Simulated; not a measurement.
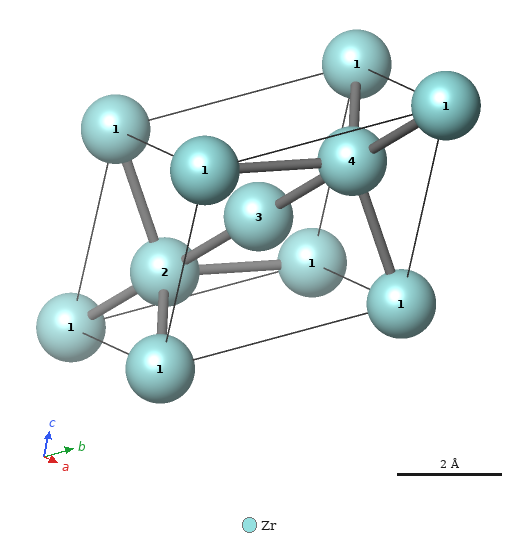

Fig. 1: The structure as given in the input (ball-and-stick view of the cell of the calculation, seen slightly off an axis; atoms are numbered from 1 in the order of the input). An atom can appear more than once, as a periodic image. Near neighbours in the periodic cell (some may lie outside the picture): Zr has 8 Zr at 3.05 Å.

# Geometry relaxation, with input and output: Zr

System: Zr (4 atoms in the cell).
Method: DFT PBEsol, scalar-relativistic, plane waves, PAW, no spin polarisation.

The structure derives from an entry of the Crystallography Open Database. It belongs to a series of runs on one base structure; here: 4 of 4 Ti sites taken by Zr, cell and atoms relaxed. Figures and captions count atoms from 1; the log counts them from 0 in places.

**What the program printed**
```
Engine: dft, aarch64-unknown-linux-gnu
Pseudopotentials: kind: paw
Pseudopotential: Zr, paw, valence charge 12, recommended cutoff 420 eV (normal), Zr.paw
Functional definition: PBEsol
  exchange = pbesol_x
  correlation = pbesol_c
Crystal: 4 atoms, lattice volume = 87.310 Å³
Basis set: ecut = 420 eV, 1687 PW (Γ), exchange–correlation on 72×72×72 points (8 copies of the dense FFT grid, shifted against one another)
Bands: 29, of which v1, the nominal top of the filled ones, is band 24 counted from 1 (23 counted from 0)
Symmetry: 192 space group operations
Space group: Im-3m (ITA 229), of the structure as read, at distance tolerance 4.4e-5 Å
k-points: 72 of 1728
Non-local potential: Zr, projectors of the file, l = 0: 3, l = 1: 2, l = 2: 2, l = 3: 2
PAW form: soft (Blöchl's): semilocal exchange-correlation on the pseudo side does not see the compensation charge
PAW frozen core: Zr, regenerated for the run's functional, and the local potential with it (the file was generated under x = pbe(κ = 0.804, μ = 0.2195149727645171), c = pbe(β = 0.06672455060314922))
PAW one-centre angular grid: Zr, 590 points (default); XC on 64 Gauss nodes
Initial density: superposition of atomic densities (neutral atoms: chi_scale 0, normalization atom), corrected by the library's trained network
Initial wavefunctions: pseudopotential atomic-orbital guess
Functional: x = pbesol(κ = 0.804, μ = 0.12345679012345678), c = pbesol(β = 0.046)
SCF iter   1: F=—  HF=-16514.300129 eV  |F-HF|=—  |Δ(HF+E_count)|=         —  Δρ=2.94e-3  dr2=3.50e-3  ethr=1.77e-3  ⟨swp⟩=4.2  Hψ=7857  notcnv=0
preconditioner: auto → Kerker (q_TF=auto, 2.469 Å⁻¹)  [metal: Δε(μ)=0.009 eV  Ē_g=2.568 eV  σ=0.100 eV  W_gap=0.05  n_scr=14 (ndim 8)  ℏωp=15.9 eV  f_vac=0.000  D(μ)=6.57/eV (n_scr^D=64)]
SCF iter   2: F=—  HF=-16514.298622 eV  |F-HF|=—  |Δ(HF+E_count)|=   1.51e-3  Δρ=1.67e-3  dr2=1.20e-3  ethr=7.29e-6  ⟨swp⟩=2.0  Hψ=3496  notcnv=0
SCF iter   3: F=—  HF=-16514.298744 eV  |F-HF|=—  |Δ(HF+E_count)|=   1.22e-4  Δρ=2.20e-4  dr2=2.99e-5  ethr=2.50e-6  ⟨swp⟩=1.0  Hψ=2065  notcnv=0
SCF iter   4: F=—  HF=-16514.298741 eV  |F-HF|=—  |Δ(HF+E_count)|=   2.95e-6  Δρ=3.94e-5  dr2=9.40e-7  ethr=6.23e-8  ⟨swp⟩=1.0  Hψ=2065  notcnv=0
iter 5 did not close the SCF: its close was put off for the readings that it lacked (scf_convergence_deferred on its scf_iter line)
SCF iter   5: F=-16514.298741 eV  HF=-16514.298741 eV  |F-HF|=4.08e-9  |Δ(HF+E_count)|=   1.51e-7  Δρ=5.50e-6  dr2=3.59e-9  ethr=1.96e-9  ⟨swp⟩=2.0  Hψ=3798  notcnv=0
SCF iter   6: F=-16514.298741 eV  HF=-16514.298741 eV  |F-HF|=2.18e-11  |Δ(HF+E_count)|=   4.24e-9  Δρ=3.38e-7  dr2=3.12e-11  ethr=7.47e-12  ⟨swp⟩=4.8  Hψ=11826  notcnv=0
SCF 1 converged in 6 iterations: F = -16514.298741 eV  dr2 = 3.12e-11
  greatest PAW one-centre occupation: 0.997 electrons in one spin orbital (limit 2), on the Zr atom at site 3 (counted from 0), in its partial waves of l = 0
relax step   1: F+E_penalty+E_count = -16514.29874126 eV  Δ(F+E_penalty+E_count) = +0.000e0 eV  max|allowed force component| = 6.518e-29 eV/Å  Δτ_max = 0.0000 Å  P = -0.099 GPa  Ω = 87.310 Å³  (6 SCF iters, accepted)
Initial density: handed on by an earlier stage of this run
Initial wavefunctions: pseudopotential atomic-orbital guess (no wavefunctions were taken with the density)
iter 1 solved again at ethr=1.64e-8 eV; its pass at ethr=3.10e-3 eV (dr2=7.89e-6 eV) is discarded
SCF iter   1: F=—  HF=-16514.298742 eV  |F-HF|=—  |Δ(HF+E_count)|=         —  Δρ=3.61e-7  dr2=3.64e-11  ethr=1.64e-8  ⟨swp⟩=3.1  Hψ=13796  notcnv=0
eigensolver tolerance schedule: the retry pair's looser diagonalisation over-reported the residual by 216893.82 of it (diagonalisation noise at an unbounded share of the residual, at the tolerance the schedule requests for it); recorded, not acted on — ethr = c·dr2/N_el stays at c = 1.0e-1
preconditioner: auto → Kerker (q_TF=auto, 2.469 Å⁻¹)  [metal: Δε(μ)=0.009 eV  Ē_g=2.568 eV  σ=0.100 eV  W_gap=0.05  n_scr=14 (ndim 8)  ℏωp=15.9 eV  f_vac=0.000  D(μ)=6.56/eV (n_scr^D=64)]
SCF iter   2: F=—  HF=-16514.298741 eV  |F-HF|=—  |Δ(HF+E_count)|=   6.54e-7  Δρ=1.96e-7  dr2=1.50e-11  ethr=1.00e-12  ⟨swp⟩=2.9  Hψ=4454  notcnv=0
iter 3 did not close the SCF: its close was put off for the readings that it lacked (scf_convergence_deferred on its scf_iter line)
SCF iter   3: F=-16514.298741 eV  HF=-16514.298741 eV  |F-HF|=3.64e-12  |Δ(HF+E_count)|=  7.28e-12  Δρ=7.12e-8  dr2=2.38e-12  ethr=1.00e-12  ⟨swp⟩=1.0  Hψ=2088  notcnv=0
iter 4 did not close the SCF: its close was put off for the readings that it lacked (scf_convergence_deferred on its scf_iter line)
SCF iter   4: F=-16514.298741 eV  HF=-16514.298741 eV  |F-HF|=3.64e-12  |Δ(HF+E_count)|=  7.28e-12  Δρ=8.31e-9  dr2=4.09e-14  ethr=1.00e-12  ⟨swp⟩=1.0  Hψ=2088  notcnv=0
iter 5 did not close the SCF: its close was put off for the readings that it lacked (scf_convergence_deferred on its scf_iter line)
SCF iter   5: F=-16514.298741 eV  HF=-16514.298741 eV  |F-HF|=3.64e-12  |Δ(HF+E_count)|=  7.28e-12  Δρ=1.93e-9  dr2=2.26e-15  ethr=1.00e-12  ⟨swp⟩=1.0  Hψ=2088  notcnv=0
iter 6 did not close the SCF: its close was put off for the readings that it lacked (scf_convergence_deferred on its scf_iter line)
SCF iter   6: F=-16514.298741 eV  HF=-16514.298741 eV  |F-HF|=0.00e0  |Δ(HF+E_count)|=  3.64e-12  Δρ=6.61e-10  dr2=2.61e-16  ethr=1.00e-12  ⟨swp⟩=1.0  Hψ=2088  notcnv=0
SCF iter   7: F=-16514.298741 eV  HF=-16514.298741 eV  |F-HF|=0.00e0  |Δ(HF+E_count)|=    0.00e0  Δρ=1.61e-10  dr2=1.47e-17  ethr=1.00e-12  ⟨swp⟩=1.9  Hψ=4742  notcnv=0
SCF 2 converged in 7 iterations: F = -16514.298741 eV  dr2 = 1.47e-17
relax step   2: F+E_penalty+E_count = -16514.29874126 eV  Δ(F+E_penalty+E_count) = -7.276e-12 eV  max|allowed force component| = 2.507e-29 eV/Å  Δτ_max = 0.0000 Å  P = -0.099 GPa  Ω = 87.310 Å³  stress off target by 9.86e-2 GPa  SCF on the basis re-selected at this cell (its energy is not comparable with the rows above)  (7 SCF iters)
```

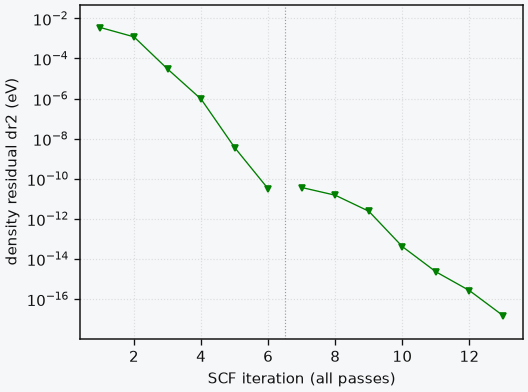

Fig. 2: Convergence of the self-consistent field: density residual dr2 against the SCF iteration. The dotted lines part the SCF passes of the relaxation: geometry steps, rejected trials and re-solves on a re-selected basis. The passes take 6 and 7 iterations.

```
basis re-selected at this cell: Δ(F+E_penalty+E_count) = -7.276e-12 eV, ΔP = -0.000 GPa vs the last step (what re-selecting the basis moved, of the pressure what is left beyond the Pulay correction that the steps carried, after the strain that the cell walked since its last selection, with what the two solves' SCF thresholds leave and, on support functions, any second-order correction that the steps lacked; it is no measure of the basis error at this ecutwfc). This SCF's stress stands 9.86e-2 GPa from its target on what of the cell is left free (relax.cell.stress_tol is 1.50e-1 GPa) and its largest allowed force component is 2.51e-29 eV/Å (relax.f_tol is 1.50e-2 eV/Å): within both
SCF converged after 7 iterations
Free energy (F): -16514.298741 eV
Harris-Foulkes:  -16514.298741 eV  (|F-HF|=0.00e0)
Internal energy: -16514.265942 eV  (E = F + TS)
E sigma→0 (E₀):  -16514.282342 eV
Entropy (-TS):   -0.032799 eV (-8.200 meV/atom)
Fermi energy:    14.642329 eV
--- Per-component energies (eV) ---
  E_band       = -334.604401
  E_kinetic    = 1337.350969
  E_local      = -2393.344616  (includes V_loc(G=0)·N_el)
  E_nonlocal   = 331.413877
  E_hartree    = 740.578578
  E_xc         = -642.802824
  E_vxc        = -762.775454  (∫ρ·V_xc dr)
  E_paw        = -11601.894034  (= ΣΔE_a)
  E_vpaw       = -328.406428  (= ΣTr[D̂ρ^β])
  E_aug_tail   = 0.000094  (compensation charges beyond the density's cutoff)
  E_ewald      = -4286.230869
  E_core_change = 0.662882  (= ΣΔE_core)
  E_smearing   = -0.032799  (= −TS)
  E_closure    = -0.000000  (closes the sum)
  Σ components = -16514.298741   (vs F -16514.298741, Δ=0.00e0)
--- Forces (eV/Å), atoms counted from 1 ---
  atom   1  Zr    -0.00000000    -0.00000000     0.00000000
  atom   2  Zr    -0.00000000    -0.00000000    -0.00000000
  atom   3  Zr    -0.00000000    -0.00000000     0.00000000
  atom   4  Zr    -0.00000000    -0.00000000     0.00000000
  max |Σ_I F_I| component: 1.53e-28 eV/Å
--- Stress (GPa, compression-positive) ---
       -0.098581      -0.000000       0.000000
        0.000000      -0.098581      -0.000000
        0.000000       0.000000      -0.098581
  P = ⅓ Tr σ = -0.0986 GPa (-0.986 kbar)
--- Band table (eV; the first three rows and the last of 72) ---
  k-point 0: bands = ["-33.6076", "-33.3923", "-33.3923", "-33.2682", "-11.8559", "-11.8559", "-11.8559", "-11.6491", "-11.6491", "-11.6491", "-11.6491", "-11.6491", "-11.6491", "-11.0420", "-11.0420", "-11.0420", "9.1758", "11.8379", "11.8379", "14.1223", "14.1223", "14.1223", "14.1223", "14.1223", "14.1223", "15.7967", "15.7967", "15.7967", "18.4618"]
  k-point 1: bands = ["-33.6027", "-33.3935", "-33.3927", "-33.2718", "-11.8591", "-11.8591", "-11.8299", "-11.7955", "-11.7225", "-11.7225", "-11.5686", "-11.5686", "-11.4930", "-11.0781", "-11.0455", "-11.0455", "9.2724", "11.9041", "11.9041", "13.7811", "13.9873", "13.9873", "14.2593", "14.2593", "14.2972", "15.7448", "15.7448", "15.9070", "18.4067"]
  k-point 2: bands = ["-33.5882", "-33.3984", "-33.3925", "-33.2821", "-11.9108", "-11.8678", "-11.8678", "-11.7855", "-11.7855", "-11.7555", "-11.4849", "-11.4849", "-11.3510", "-11.1804", "-11.0565", "-11.0565", "9.5523", "12.0977", "12.0977", "13.4367", "13.8893", "13.8893", "14.1921", "14.3581", "14.3581", "15.5829", "15.5829", "16.2378", "18.2939"]
  k-point 71: bands = ["-33.4162", "-33.4162", "-33.4162", "-33.4162", "-12.0308", "-12.0308", "-12.0308", "-12.0308", "-11.4290", "-11.4290", "-11.4290", "-11.4290", "-11.1809", "-11.1809", "-11.1809", "-11.1809", "12.1665", "12.1665", "12.1665", "12.1665", "14.6459", "14.6459", "14.6459", "14.6459", "14.7590", "14.7590", "14.7590", "14.7590", "17.4326"]
--- Relaxed structure (1 steps of the walk, 1 accepted, 1 SCFs on fresh bases) ---
  F+E_penalty+E_count = -16514.29874126 eV   max|allowed force component| = 2.507e-29 eV/Å   (the final SCF, on the basis selected at the relaxed cell)
  cell:  # Å, volume = 87.3104 Å³
    - [0.0, -3.5211023043, 3.5211023043]
    - [3.5211023043, -3.5211023043, 0.0]
    - [3.5211023043, 0.0, 3.5211023043]
  atoms:
    - { symbol: Zr, position: [0.0, 0.0, 0.0] }
    - { symbol: Zr, position: [0.25, 0.25, 0.25] }
    - { symbol: Zr, position: [0.5, 0.5, 0.5] }
    - { symbol: Zr, position: [0.7500000000000001, 0.7500000000000001, 0.7500000000000001] }
```

**Trajectory as extended XYZ (Å, eV, eV/Å), 2 frames, from step=1 to step=2**
```
4
Lattice="0.0000 -3.5211 3.5211 3.5211 -3.5211 0.0000 3.5211 0.0000 3.5211" Properties=species:S:1:pos:R:3:forces:R:3 step=1 energy=-16514.29874 pressure_GPa=-0.10
Zr    0.0000    0.0000    0.0000    0.0000   0.0000   0.0000
Zr    1.7606   -1.7606    1.7606    0.0000   0.0000   0.0000
Zr    3.5211   -3.5211    3.5211    0.0000   0.0000   0.0000
Zr    5.2817   -5.2817    5.2817    0.0000   0.0000   0.0000
4
Lattice="0.0000 -3.5211 3.5211 3.5211 -3.5211 0.0000 3.5211 0.0000 3.5211" Properties=species:S:1:pos:R:3:forces:R:3 step=2 energy=-16514.29874 pressure_GPa=-0.10
Zr    0.0000    0.0000    0.0000    0.0000   0.0000   0.0000
Zr    1.7606   -1.7606    1.7606    0.0000   0.0000   0.0000
Zr    3.5211   -3.5211    3.5211    0.0000   0.0000   0.0000
Zr    5.2817   -5.2817    5.2817    0.0000   0.0000   0.0000
```

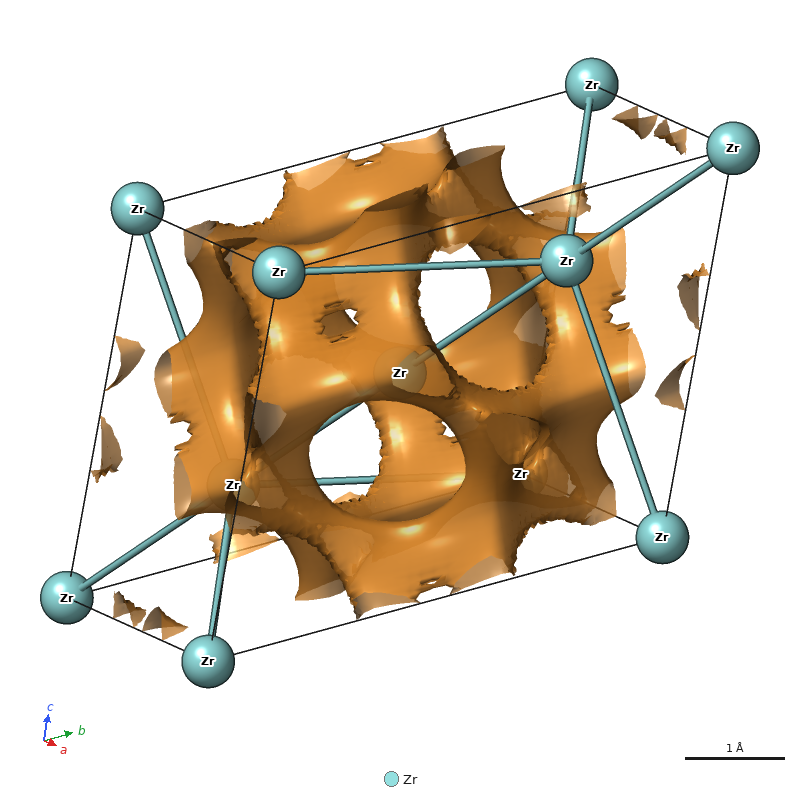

Fig. 3: Isosurface of the ELF at 0.4 (orange), seen slightly off an axis. Core shells and regions of very low density are left out. Sticks mark near contacts. The outline is the calculation cell. Values along some short contacts: Zr–Zr (3.05 Å): the ELF is about 0.20 at the midpoint (no shared electron pair). In a PAW calculation such maps are meaningful between the atoms, not at the nuclei.

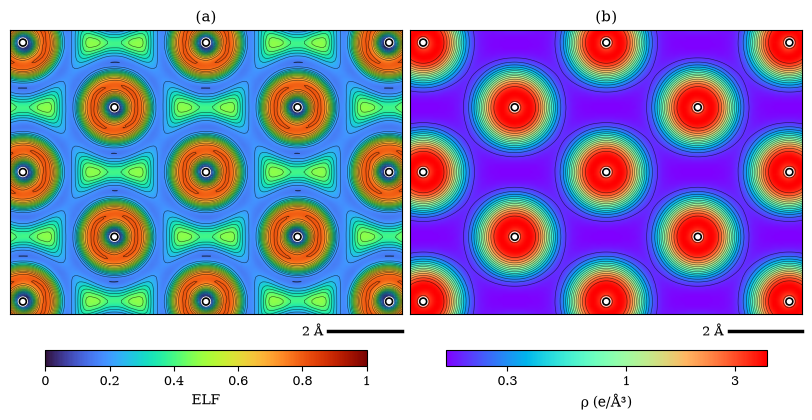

Fig. 4: (a) electron localisation function; (b) valence pseudo-density on the (011̄) plane of the calculation cell. Circles mark the nuclei in the plane (Zr). Zr–Zr (3.05 Å): the density is about 0.19 e/Å³ at the midpoint; the ELF is about 0.20 at the midpoint; no shared electron pair. Away from the nuclei the density in this plane falls to 0.16 e/Å³ at its lowest. The strong features right at Zr lie inside the PAW spheres (semicore, d or f shells) and say nothing about bonding.

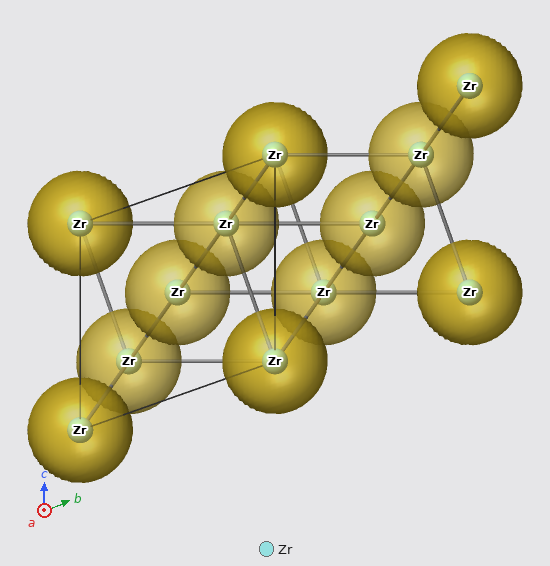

Fig. 5: Isosurface of the valence charge density (pseudo) at 0.4 e/Å³ (yellow), seen along the a axis. Sticks mark near contacts. The outline is the calculation cell. At this value the density breaks into separate islands; it holds about 70 % of the electrons treated as valence (semicore included). It is pinched off along the Zr–Zr (3.05 Å) contacts. On the grid the lowest density along these lines, outside the cores, is 0.19 e/Å³ (Zr–Zr, 3.05 Å).

The run was set up as follows.

**Input**
```yaml
crystal:
  lattice:
    - [0.0, -3.5211023043, 3.5211023043]
    - [3.5211023043, -3.5211023043, 0.0]
    - [3.5211023043, 0.0, 3.5211023043]
  atoms:
    - { symbol: Zr, position: [0.0, 0.0, 0.0] }
    - { symbol: Zr, position: [0.25, 0.25, 0.25] }
    - { symbol: Zr, position: [0.5, 0.5, 0.5] }
    - { symbol: Zr, position: [0.75, 0.75, 0.75] }
basis:
  ecutwfc: 420
kpoints:
  mp_grid: { grid: [12, 12, 12] }
hamiltonian:
  xc: pbesol
scf:
  occupations: { method: gaussian, width: 0.1 }
output:
  forces: true
  stress: true
  eigenvalues: true
  write_density: true
  write_potential: true
  elf: true
  volumetric_format: npy
relax:
  adjacent_minimum: "off"
  f_tol: 0.015
  max_steps: 60
  cell: { stress_tol: 0.15 }
```

Launched with:
```bash
dft run input.yaml --threads 1 --pin off --max-ram 2560MiB --backend cpu --events-out ev --progress --plain --runs-dir out
```

**Key numbers**

- outcome: converged
- space group (tolerance 0.01 Å): Im-3m (229)
- electrons treated: 48
- free energy: −16514.2987 eV
- Fermi energy: 14.642 eV
- gap on the k-point mesh: none (metallic)
- pressure: −0.10 GPa
- final volume: 87.31 Å³
- largest force (length of the vector) at the end: under 0.001 eV/Å
- final cell: a = 4.980 Å, b = 4.980 Å, c = 4.980 Å, α = 60.00°, β = 60.00°, γ = 60.00°
- hardware: 1 thread of Arm Neoverse V2, 24 GiB of memory available, shared host
- wall time: 20 s
- peak memory: 0.44 GiB
